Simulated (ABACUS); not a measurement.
**Se: geometry relaxation (part 1 of 4)**

System: Se (P3₁21, 3 atoms in the cell).
Method: Kohn-Sham DFT of a periodic cell, r2SCAN, SG15 ONCV 1.2 PBE, no spin polarisation (ABACUS 3.10.1).

The structure derives from an entry of the Crystallography Open Database.

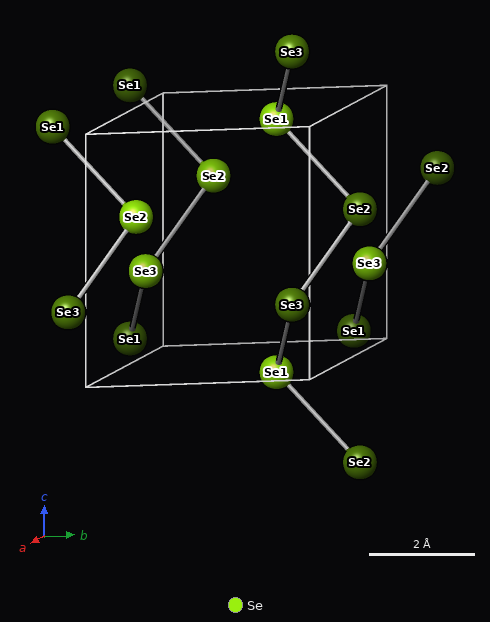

*The starting structure (ball-and-stick view of the cell of the calculation, seen slightly off an axis; neighbours outside the cell are drawn fainter; atoms are numbered from 1 in the order of the input). An atom can appear more than once, as a periodic image.*

The input
```
INPUT_PARAMETERS
suffix              Se
calculation         cell-relax
basis_type          pw
pseudo_dir          ./
symmetry            1
dft_functional      MGGA_X_R2SCAN+MGGA_C_R2SCAN
ecutwfc             101
pseudo_rcut         7
nspin               1
nbands              13
ks_solver           dav
smearing_method     fd
smearing_sigma      0.00367493
scf_thr             1e-08
scf_nmax            100
mixing_type         broyden
mixing_beta         0.7
cal_force           1
cal_stress          1
mixing_tau          1
relax_nmax          60
force_thr_ev        0.02
relax_method        cg
out_stru            1
stress_thr          0.5
fixed_axes          volume
kpar                4
```

File STRU
```
ATOMIC_SPECIES
Se 78.9710 Se_ONCV_PBE-1.2.upf

LATTICE_CONSTANT
1.8897261246

LATTICE_VECTORS
4.3662000000 0.0000000000 0.0000000000
-2.1831000000 3.7812401180 0.0000000000
0.0000000000 0.0000000000 4.9536000000

ATOMIC_POSITIONS
Direct

Se
0.0
3
0.7746000000 0.7746000000 0.0000000000 1 1 1
0.0000000000 0.2254000000 0.6666666667 1 1 1
0.2254000000 0.0000000000 0.3333333333 1 1 1
```

File KPT
```
K_POINTS
0
Gamma
4 4 4 0 0 0
```

Machine: 4 threads of AMD EPYC (Zen 5), 32 GiB of memory available, shared host.

Launch command:
```bash
OMP_NUM_THREADS=1 mpirun -np 4 abacus > log
```

Output
```
ABACUS v3.10.1

               Atomic-orbital Based Ab-initio Computation at UStc

 ------------------------------------------------------------------------------------

 READING GENERAL INFORMATION
                           global_out_dir = OUT.Se/
                           global_in_card = INPUT
                               pseudo_dir = ./
                              orbital_dir =
                                    DSIZE = 4
                                    GSIZE = 1

 READING UNITCELL INFORMATION
                                    ntype = 1
                  lattice constant (Bohr) = 1.88973
              lattice constant (Angstrom) = 1

 READING ATOM TYPE 1
                               atom label = Se
                      L=0, number of zeta = 1
                      L=1, number of zeta = 1
                      L=2, number of zeta = 1
             number of atom for this type = 3

                        TOTAL ATOM NUMBER = 3
DIRECT COORDINATES
    atom                   x                   y                   z     mag                  vx                  vy                  vz
taud_Se1            0.7746000000        0.7746000000        0.0000000000  0.0000        0.0000000000        0.0000000000        0.0000000000
taud_Se2            0.0000000000        0.2254000000        0.6666666667  0.0000        0.0000000000        0.0000000000        0.0000000000
taud_Se3            0.2254000000        0.0000000000        0.3333333333  0.0000        0.0000000000        0.0000000000        0.0000000000

                          Volume (Bohr^3) = 551.894
                             Volume (A^3) = 81.7821

 Lattice vectors: (Cartesian coordinate: in unit of a_0)
              +4.3662                  +0                  +0
              -2.1831            +3.78124                  +0
                   +0                  +0             +4.9536
 Reciprocal vectors: (Cartesian coordinate: in unit of 2 pi/a_0)
            +0.229032           +0.132232                  -0
                   -0           +0.264464                  -0
                   +0                  -0           +0.201873
 The esolver type has been set to : ksdft_pw

                PAO radial cut off (Bohr) = 7

 Read in pseudopotential file is Se_ONCV_PBE-1.2.upf
                     pseudopotential type = NC
          exchange-correlation functional = PBE
                 nonlocal core correction = 0
                        valence electrons = 6
                                     lmax = 2
                           number of zeta = 0
                     number of projectors = 6
                           L of projector = 0
                           L of projector = 0
                           L of projector = 1
                           L of projector = 1
                           L of projector = 2
                           L of projector = 2
 XC functional updated to : MGGA_X_R2SCAN+MGGA_C_R2SCAN
          exchange-correlation functional = MGGA_X_R2SCAN+MGGA_C_R2SCAN
     initial pseudo atomic orbital number = 0

 SETUP THE ELECTRONS NUMBER
            electron number of element Se = 6
      total electron number of element Se = 18
            AUTOSET number of electrons:  = 18
                           occupied bands = 9
                                   NBANDS = 13
                                   NLOCAL = 27

 SETUP THE PLANE WAVE BASIS
 energy cutoff for charge/potential (unit:Ry) = 404
            fft grid for charge/potential = [ 54, 54, 60 ]
                        fft grid division = [ 1, 1, 1 ]
        big fft grid for charge/potential = [ 54, 54, 60 ]
                                     nbxx = 174960
                                     nrxx = 174960

 SETUP PLANE WAVES FOR CHARGE/POTENTIAL
                    number of plane waves = 75665
                         number of sticks = 1891

 PARALLEL PW FOR CHARGE/POTENTIAL
     PROC   COLUMNS(POT)             PW
        1           1891          75665
 --------------- sum -------------------
        1           1891          75665
                            number of |g| = 3273
                                  max |g| = 36.5317
                                  min |g| = 0

----------- Double Check Mixing Parameters Begin ------------
mixing_type: broyden
mixing_beta: 0.7
mixing_gg0: 1
mixing_gg0_min: 0.1
mixing_ndim: 8
----------- Double Check Mixing Parameters End ------------

 LATTICE VECTORS: (CARTESIAN COORDINATE: IN UNIT OF A0)
              +4.3662                  +0                  +0
              -2.1831            +3.78124                  +0
                   +0                  +0             +4.9536
                       right hand lattice = 1
                                   NORM_A = 4.3662
                                   NORM_B = 4.3662
                                   NORM_C = 4.9536
                           ALPHA (DEGREE) = 90
                           BETA  (DEGREE) = 90
                           GAMMA (DEGREE) = 120

 The lattice vectors have been changed (STRU_SIMPLE.cif)

(for optimal symmetric configuration:)
                             BRAVAIS TYPE = 4
                     BRAVAIS LATTICE NAME = 04. Hexagonal cell
                                    ibrav = 4
                                    IBRAV = 4
                                  BRAVAIS = HEXAGONAL CELL
                       LATTICE CONSTANT A = 4.3662
                                C/A RATIO = 1.13453
Original cell was already a primitive cell.
                        ROTATION MATRICES = 24
              PURE POINT GROUP OPERATIONS = 2
                   SPACE GROUP OPERATIONS = 6
                                       C2 = 1
                                       C3 = 0
                                       C4 = 0
                                       C6 = 0
                                       S1 = 0
                                       S3 = 0
                                       S4 = 0
                                       S6 = 0
                              POINT GROUP = C_2
                                       C2 = 3
                                       C3 = 2
                                       C4 = 0
                                       C6 = 0
                                       S1 = 0
                                       S3 = 0
                                       S4 = 0
                                       S6 = 0
               POINT GROUP IN SPACE GROUP = D_3

 SETUP K-POINTS
                                    nspin = 1
                   Input type of k points = Monkhorst-Pack(Gamma)
                                   nkstot = 64
                       right hand lattice = 1
(for reciprocal lattice: )
                             BRAVAIS TYPE = 4
                     BRAVAIS LATTICE NAME = 04. Hexagonal cell
                                    ibrav = 4
                       right hand lattice = 1
(for k-lattice: )
                             BRAVAIS TYPE = 4
                     BRAVAIS LATTICE NAME = 04. Hexagonal cell
                                    ibrav = 4
                       right hand lattice = 1
                        ROTATION MATRICES = 24
                               nkstot_ibz = 13
K-POINTS REDUCTION ACCORDING TO SYMMETRY
     IBZ    DIRECT_X    DIRECT_Y    DIRECT_Z  WEIGHT  ibz2bz
       1  0.00000000  0.00000000  0.00000000  0.0156       0
       2 -0.25000000  0.25000000  0.00000000  0.0938       1
       3  0.50000000  0.50000000  0.00000000  0.0469       2
       4  0.50000000  0.25000000  0.00000000  0.0938       5
       5  0.00000000  0.00000000  0.25000000  0.0312      16
       6 -0.25000000  0.25000000  0.25000000  0.0938      17
       7  0.50000000  0.50000000  0.25000000  0.0938      18
       8  0.25000000 -0.25000000  0.25000000  0.0938      19
       9  0.50000000  0.25000000  0.25000000  0.1875      21
      10  0.00000000  0.00000000  0.50000000  0.0156      32
      11 -0.25000000  0.25000000  0.50000000  0.0938      33
      12  0.50000000  0.50000000  0.50000000  0.0469      34
      13  0.50000000  0.25000000  0.50000000  0.0938      37

                               nkstot now = 13
[... K-POINTS DIRECT COORDINATES: 13 rows ...]

           k-point number in this process = 4
       minimum distributed K point number = 3
[... stars of the k points ...]

[... K-POINTS CARTESIAN COORDINATES: 4 rows ...]

[... K-POINTS DIRECT COORDINATES: 4 rows ...]

 SETUP PLANE WAVES FOR WAVE FUNCTIONS
     energy cutoff for wavefunc (unit:Ry) = 101
              fft grid for wave functions = [ 54, 54, 60 ]
                    number of plane waves = 11811
                         number of sticks = 559

 PARALLEL PW FOR WAVE FUNCTIONS
     PROC   COLUMNS(POT)             PW
        1            559          11811
 --------------- sum -------------------
        1            559          11811

 SETUP NONLOCAL PSEUDOPOTENTIALS IN PLANE WAVE BASIS
 Se non-local projectors:
 projector 1 L=0
 projector 2 L=0
 projector 3 L=1
 projector 4 L=1
 projector 5 L=2
 projector 6 L=2
      TOTAL NUMBER OF NONLOCAL PROJECTORS = 54

 Init Non-Local PseudoPotential table :
 Init Non-Local-Pseudopotential done.

                                     npwx = 9461

 -------------------------------------------
 STEP OF RELAXATION : 1
 -------------------------------------------
                                 init_chg = atomic

 PW ALGORITHM --------------- ION=   1  ELEC=   1--------------------------------

 Notice: Threshold on eigenvalues was too large.
 hsover_error=0.18 > DRHO=0.0295383
 Origin diag ethr = 0.01
 New diag ethr = 0.000164102

 Density error is 0.0293303125628
                          Error Threshold = 0.000164101652693
----------------------------------------------------------
     Energy           Rydberg                 eV
----------------------------------------------------------
 E_KohnSham     -56.7218206030       -771.7399611350
 E_Harris       -56.6231498775       -770.3974770421
 E_Fermi        0.3794041416         5.1620581706
----------------------------------------------------------

 PW ALGORITHM --------------- ION=   1  ELEC=   2--------------------------------

 Density error is 0.00292432850095
                          Error Threshold = 0.000162946180905
----------------------------------------------------------
     Energy           Rydberg                 eV
----------------------------------------------------------
 E_KohnSham     -56.7377653121       -771.9569000318
 E_Harris       -56.6551556697       -770.8329381846
 E_Fermi        0.3895193427         5.2996825421
----------------------------------------------------------

 PW ALGORITHM --------------- ION=   1  ELEC=   3--------------------------------

 Density error is 8.33659240546e-05
                          Error Threshold = 1.62462694497e-05
----------------------------------------------------------
     Energy           Rydberg                 eV
----------------------------------------------------------
 E_KohnSham     -56.7385945282       -771.9681820945
 E_Harris       -56.7292994762       -771.8417164251
 E_Fermi        0.3903610244         5.3111342088
----------------------------------------------------------

 PW ALGORITHM --------------- ION=   1  ELEC=   4--------------------------------

 Density error is 3.52869583677e-06
                          Error Threshold = 4.63144022526e-07
----------------------------------------------------------
     Energy           Rydberg                 eV
----------------------------------------------------------
 E_KohnSham     -56.7386131847       -771.9684359303
 E_Harris       -56.7370997981       -771.9478452482
 E_Fermi        0.3910578115         5.3206144835
----------------------------------------------------------

 PW ALGORITHM --------------- ION=   1  ELEC=   5--------------------------------

 Density error is 6.31319448087e-08
                          Error Threshold = 1.96038657598e-08
----------------------------------------------------------
     Energy           Rydberg                 eV
----------------------------------------------------------
 E_KohnSham     -56.7386142287       -771.9684501340
 E_Harris       -56.7384966601       -771.9668505309
 E_Fermi        0.3912939735         5.3238276327
----------------------------------------------------------

 PW ALGORITHM --------------- ION=   1  ELEC=   6--------------------------------

 Density error is 2.67375649897e-09
                          Error Threshold = 3.50733026715e-10
----------------------------------------------------------
     Energy           Rydberg                 eV
----------------------------------------------------------
 E_KohnSham     -56.7386142539       -771.9684504773
 E_KS(sigma->0) -56.7386142494       -771.9684504164
 E_Harris       -56.7386999058       -771.9696158308
 E_band         -2.6630601755        -36.2327925037
 E_one_elec     0.1991409427         2.7094515252
 E_Hartree      6.8611598538         93.3508689006
 E_xc           -12.3106204424       -167.4945839317
 E_Ewald        -51.4882945990       -700.5341868497
 E_entropy(-TS) -0.0000000090        -0.0000001218
 E_descf        0.0000000000         0.0000000000
 E_exx          0.0000000000         0.0000000000
 E_Fermi        0.3912997944         5.3239068297
----------------------------------------------------------

 charge density convergence is achieved
 final etot is -771.96845048 eV
 EFERMI = 5.3239068297 eV

 STATE ENERGY(eV) AND OCCUPATIONS    NSPIN == 1
[... levels at 4 further k points ...]

------------------------------------------------------------------------------------------
 TOTAL-FORCE (eV/Angstrom)
------------------------------------------------------------------------------------------
                       Se1        -0.1130340340        -0.1957806898         0.0000000000
                       Se2        -0.1130340340         0.1957806898         0.0000000000
                       Se3         0.2260680679         0.0000000000         0.0000000000
------------------------------------------------------------------------------------------
```

The r2SCAN cell relaxation behind this (3 atoms in its input) took 63 s of wall time on 4 MPI ranks of AMD EPYC 9R45 (Zen 5). The machine was shared with other jobs.
